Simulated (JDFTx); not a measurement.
## Single-point calculation at one volume of an equation of state, with input and output: AlNi

- system: AlNi (Pm-3m, 2 atoms in the cell)
- method: Kohn-Sham DFT of a periodic cell, RPBE, PseudoDojo-SR-PBE-0.5-standard, spin-polarised (JDFTx 1.7.0 (patched build))

The structure derives from an entry of the Crystallography Open Database. It belongs to a series of runs on one base structure; here: volume scaled by 1.0.

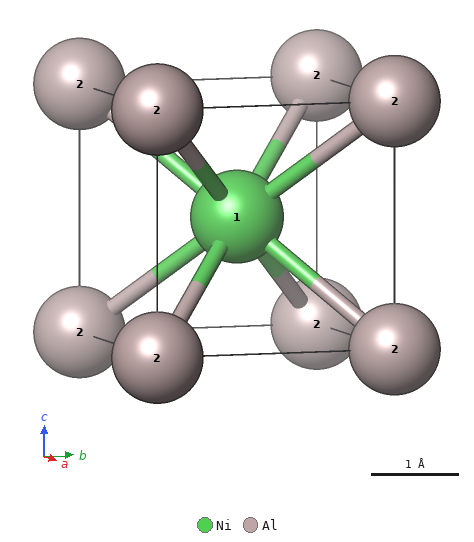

**Figure 1.** The input geometry (ball-and-stick view of the cell of the calculation, seen slightly off an axis; atoms are numbered from 1 in the order of the input). An atom can appear more than once, as a periodic image. Near neighbours in the periodic cell (some may lie outside the picture): Ni has 8 Al at 2.50 Å; Al has 8 Ni at 2.50 Å.

**Key numbers**

| quantity | value |
| --- | --- |
| outcome | converged |
| space group (tolerance 0.01 Å) | Pm-3m (221) |
| electrons treated | 21 |
| free energy | −4524.6280 eV |
| Fermi energy | 14.226 eV |
| gap on the k-point mesh | none (metallic) |
| net moment of the cell | 0.00 μB |
| integrated absolute moment | 0.00 μB |
| pressure | 4.52 GPa |
| largest force (length of the vector) | under 0.001 eV/Å |
| hardware | 1 thread of Arm Neoverse V2, 24 GiB of memory available, shared host |
| wall time | 3 min |
| peak memory | 0.21 GiB |

**Input**
```
lattice \
    5.4443009650     0.0000000000     0.0000000000 \
    0.0000000000     5.4443009650     0.0000000000 \
    0.0000000000     0.0000000000     5.4443009650
coords-type Lattice
ion Ni     0.5000000000     0.5000000000     0.5000000000 1
ion Al     0.0000000000     0.0000000000     0.0000000000 1

ion-species pseudo/Ni.upf
ion-species pseudo/Al.upf
elec-cutoff 49 392
elec-ex-corr gga-x-rpbe gga-c-pbe
kpoint-folding 9 9 9
elec-smearing Fermi 0.0018374661
elec-n-bands 17
spintype z-spin
initial-magnetic-moments Ni 1
elec-initial-magnetization 1 no
electronic-SCF nIterations 100 energyDiffThreshold 1e-09
electronic-minimize nIterations 30 energyDiffThreshold 1e-7
forces-output-coords Cartesian

dump-name run.$VAR
dump End Ecomponents EigStats BandEigs Kpoints Forces Stress ElecDensity Dtot
```

Launch command:
```bash
jdftx -c 1 -i AlNi.in -o AlNi.out
```

**Log**
```
*************** JDFTx 1.7.0 (patched build) ***************

Input parsed successfully to the following command list (including defaults):
[... the input with its defaults ...]

---------- Setting up symmetries ----------

Found 48 point-group symmetries of the bravais lattice
Found 48 space-group symmetries with basis
Applied RMS atom displacement 0 bohrs to make symmetries exact.

---------- Initializing the Grid ----------
R =
[       5.4443            0            0  ]
[            0       5.4443            0  ]
[            0            0       5.4443  ]
unit cell volume = 161.371
G =
[    1.15408          0          0  ]
[          0    1.15408          0  ]
[          0          0    1.15408  ]
Minimum fftbox size, Smin = [  52  52  52  ]
Chosen fftbox size, S = [  54  54  54  ]

---------- Initializing tighter grid for wavefunction operations ----------
R =
[       5.4443            0            0  ]
[            0       5.4443            0  ]
[            0            0       5.4443  ]
unit cell volume = 161.371
G =
[    1.15408          0          0  ]
[          0    1.15408          0  ]
[          0          0    1.15408  ]
Minimum fftbox size, Smin = [  36  36  36  ]
Chosen fftbox size, S = [  36  36  36  ]

---------- Exchange Correlation functional ----------
Initialized LibXC exchange functional 'Hammer, Hansen, and Norskov'
Initialized LibXC correlation functional 'Perdew, Burke & Ernzerhof'

---------- Setting up pseudopotentials ----------
Width of ionic core gaussian charges (only for fluid interactions / plotting) set to 0

Reading pseudopotential file 'pseudo/Ni.upf':
  'Ni' pseudopotential, 'PBE' functional
  Generated using ONCVPSP code by D. R. Hamann
  18 valence electrons, 4 orbitals, 6 projectors, 1001 radial grid points, with lMax = 2
    3S    l: 0   occupation:  2.0   eigenvalue: -4.081355
    3P    l: 1   occupation:  6.0   eigenvalue: -2.623460
    3D    l: 2   occupation:  8.0   eigenvalue: -0.326118
    4S    l: 0   occupation:  2.0   eigenvalue: -0.207378
  Core radius for overlap checks: 1.60 bohrs.

Reading pseudopotential file 'pseudo/Al.upf':
  'Al' pseudopotential, 'PBE' functional
  Generated using ONCVPSP code by D. R. Hamann
  3 valence electrons, 2 orbitals, 6 projectors, 1001 radial grid points, with lMax = 2
    3S    l: 0   occupation:  2.0   eigenvalue: -0.284914
    3P    l: 1   occupation:  1.0   eigenvalue: -0.099668
  Core radius for overlap checks: 1.74 bohrs.

Initialized 2 species with 2 total atoms.

Folded 1 k-points by 9x9x9 to 729 k-points.

---------- Setting up k-points, bands, fillings ----------
Reduced to 35 k-points under symmetry.
Computing the number of bands and number of electrons
Calculating initial fillings.
nElectrons:  21.000000   nBands: 17   nStates: 70

----- Setting up reduced wavefunction bases (one per k-point) -----
average nbasis = 2643.291 , ideal nbasis = 2643.714

---------- Setting up ewald sum ----------
Optimum gaussian width for ewald sums = 1.934998 bohr.
Real space sum over 1331 unit cells with max indices [  5  5  5  ]
Reciprocal space sum over 2197 terms with max indices [  6  6  6  ]

---------- Allocating electronic variables ----------
Initializing wave functions:  linear combination of atomic orbitals
Note: number of bands (17) exceeds available atomic orbitals (14)
Ni (M=1) pseudo-atom majority spin occupations:   s ( 1 0.5 )  p ( 3 )  d ( 5 )
Ni (M=1) pseudo-atom minority spin occupations:   s ( 1 0 )  p ( 3 )  d ( 4.5 )
Al pseudo-atom occupations:   s ( 2 )  p ( 1 )
	FillingsUpdate:  mu: +1.284532144  nElectrons: 21.000000  magneticMoment: [ Abs: 0.07752  Tot: +0.07752 ]
LCAOMinimize: Iter:   0  F: -163.8382598153325205  |grad|_K:  8.711e-03  alpha:  1.000e+00
	FillingsUpdate:  mu: +1.281144406  nElectrons: 21.000000  magneticMoment: [ Abs: 0.11304  Tot: +0.11304 ]
LCAOMinimize: Iter:   1  F: -163.9227792926809002  |grad|_K:  9.276e-03  alpha:  5.042e-02  linmin: -2.532e-02  cgtest:  8.899e-01
LCAOMinimize: 	Wrong curvature in test step, increasing alphaT to 1.512739e-01.
[... 61 lines of inner loops ...]
LCAOMinimize: 	Predicted alpha/alphaT>3.000000, increasing alphaT to 7.946659e-01.
	FillingsUpdate:  mu: +0.559610338  nElectrons: 21.000000  magneticMoment: [ Abs: 0.04871  Tot: -0.00583 ]
LCAOMinimize: Iter:  26  F: -166.1972185595919314  |grad|_K:  1.099e-06  alpha:  1.213e+00  linmin:  1.615e-04  cgtest: -1.325e-03
LCAOMinimize: Converged (|Delta F|<1.000000e-06 for 2 iters).

-------- Electronic minimization -----------
Will mix electronic density at each iteration.
	FillingsUpdate:  mu: +0.559610338  nElectrons: 21.000000  magneticMoment: [ Abs: 0.04871  Tot: -0.00583 ]
	FillingsUpdate:  mu: +0.552801564  nElectrons: 21.000000  magneticMoment: [ Abs: 0.04871  Tot: -0.00583 ]
SCF: Cycle:  0   F: -166.206165065106973   dF: -8.947e-03   |Residual|: 2.528e-01   |deigs|: 3.634e-01
	FillingsUpdate:  mu: +0.491981841  nElectrons: 21.000000  magneticMoment: [ Abs: 0.02677  Tot: -0.01681 ]
SCF: Cycle:  1   F: -166.167345463876586   dF: +3.882e-02   |Residual|: 2.667e-01   |deigs|: 7.846e-02
	FillingsUpdate:  mu: +0.523672759  nElectrons: 21.000000  magneticMoment: [ Abs: 0.01723  Tot: -0.01068 ]
SCF: Cycle:  2   F: -166.276844976221497   dF: -1.095e-01   |Residual|: 2.183e-02   |deigs|: 4.576e-02
	FillingsUpdate:  mu: +0.525105839  nElectrons: 21.000000  magneticMoment: [ Abs: 0.00470  Tot: +0.00123 ]
SCF: Cycle:  3   F: -166.276616992850080   dF: +2.280e-04   |Residual|: 1.739e-02   |deigs|: 1.556e-03
	FillingsUpdate:  mu: +0.522238093  nElectrons: 21.000000  magneticMoment: [ Abs: 0.00159  Tot: +0.00094 ]
SCF: Cycle:  4   F: -166.276987184163744   dF: -3.702e-04   |Residual|: 3.997e-03   |deigs|: 3.292e-03
	FillingsUpdate:  mu: +0.522735192  nElectrons: 21.000000  magneticMoment: [ Abs: 0.00070  Tot: +0.00020 ]
SCF: Cycle:  5   F: -166.277013026264257   dF: -2.584e-05   |Residual|: 8.805e-04   |deigs|: 5.910e-04
	FillingsUpdate:  mu: +0.522771795  nElectrons: 21.000000  magneticMoment: [ Abs: 0.00057  Tot: -0.00027 ]
SCF: Cycle:  6   F: -166.277013694041642   dF: -6.678e-07   |Residual|: 2.520e-04   |deigs|: 8.573e-05
	FillingsUpdate:  mu: +0.522765998  nElectrons: 21.000000  magneticMoment: [ Abs: 0.00030  Tot: -0.00016 ]
SCF: Cycle:  7   F: -166.277013814293468   dF: -1.203e-07   |Residual|: 1.757e-04   |deigs|: 4.563e-05
	FillingsUpdate:  mu: +0.522784524  nElectrons: 21.000000  magneticMoment: [ Abs: 0.00009  Tot: -0.00004 ]
SCF: Cycle:  8   F: -166.277013895687617   dF: -8.139e-08   |Residual|: 2.612e-05   |deigs|: 4.249e-05
	FillingsUpdate:  mu: +0.522785860  nElectrons: 21.000000  magneticMoment: [ Abs: 0.00003  Tot: -0.00001 ]
SCF: Cycle:  9   F: -166.277013906075496   dF: -1.039e-08   |Residual|: 3.384e-05   |deigs|: 3.131e-05
	FillingsUpdate:  mu: +0.522782152  nElectrons: 21.000000  magneticMoment: [ Abs: 0.00002  Tot: +0.00000 ]
SCF: Cycle: 10   F: -166.277013911993095   dF: -5.918e-09   |Residual|: 2.468e-05   |deigs|: 6.449e-05
	FillingsUpdate:  mu: +0.522779182  nElectrons: 21.000000  magneticMoment: [ Abs: 0.00001  Tot: -0.00000 ]
SCF: Cycle: 11   F: -166.277013913481227   dF: -1.488e-09   |Residual|: 2.173e-06   |deigs|: 2.578e-05
	FillingsUpdate:  mu: +0.522778997  nElectrons: 21.000000  magneticMoment: [ Abs: 0.00000  Tot: +0.00000 ]
SCF: Cycle: 12   F: -166.277013913796679   dF: -3.155e-10   |Residual|: 8.481e-07   |deigs|: 1.630e-05
	FillingsUpdate:  mu: +0.522779127  nElectrons: 21.000000  magneticMoment: [ Abs: 0.00000  Tot: -0.00000 ]
SCF: Cycle: 13   F: -166.277013913904796   dF: -1.081e-10   |Residual|: 1.688e-06   |deigs|: 4.631e-05
SCF: Converged (|Delta E|<1.000000e-09 for 2 iters).

Setting wave functions to eigenvectors of Hamiltonian

# Stress tensor in Cartesian coordinates [Eh/a0^3]:
[ -0.000153642            0            0  ]
[            0 -0.000153642            0  ]
[            0            0 -0.000153642  ]

# Ionic positions in lattice coordinates:
ion Ni   0.500000000000000   0.500000000000000   0.500000000000000 1
ion Al   0.000000000000000   0.000000000000000   0.000000000000000 1

# Forces in Cartesian coordinates:
force Ni  -0.000000000000000  -0.000000000000000   0.000000000000000 1
force Al  -0.000000000000000   0.000000000000000  -0.000000000000000 1

# Energy components:
   Eewald =      -94.7255811224300430
       EH =       64.0550858630717102
     Eloc =     -170.8223284449538824
      Enl =      -26.1757088762567776
      Exc =      -22.6505995463210539
 Exc_core =        3.9235395348304145
       KE =       80.1188258603756793
-------------------------------------
     Etot =     -166.2767667316839493
       TS =        0.0002471822208588
-------------------------------------
        F =     -166.2770139139047956

IonicMinimize: Iter:   0  F: -166.277013913904796  |grad|_K:  4.480e-43
IonicMinimize: Converged (|grad|_K<1.000000e-04).

#--- Lowdin population analysis ---
# oxidation-state Ni +0.557
# magnetic-moments Ni -0.000
# oxidation-state Al -0.379
# magnetic-moments Al -0.000

Dumping 'run.eigStats' ...
	eMin: -3.275734 at state 35 ( [ +0.000000 +0.000000 +0.000000 ] spin -1 )
	HOMO: +0.520411 at state 7 ( [ +0.000000 +0.111111 +0.333333 ] spin 1 )
	mu  : +0.522779
	LUMO: +0.524593 at state 52 ( [ +0.111111 +0.111111 +0.333333 ] spin -1 )
	eMax: +1.287627 at state 0 ( [ +0.000000 +0.000000 +0.000000 ] spin 1 )
	HOMO-LUMO gap: +0.004183
	Optical gap  : +0.038113 at state 68 ( [ +0.333333 +0.444444 +0.444444 ] spin -1 )
Done!
```
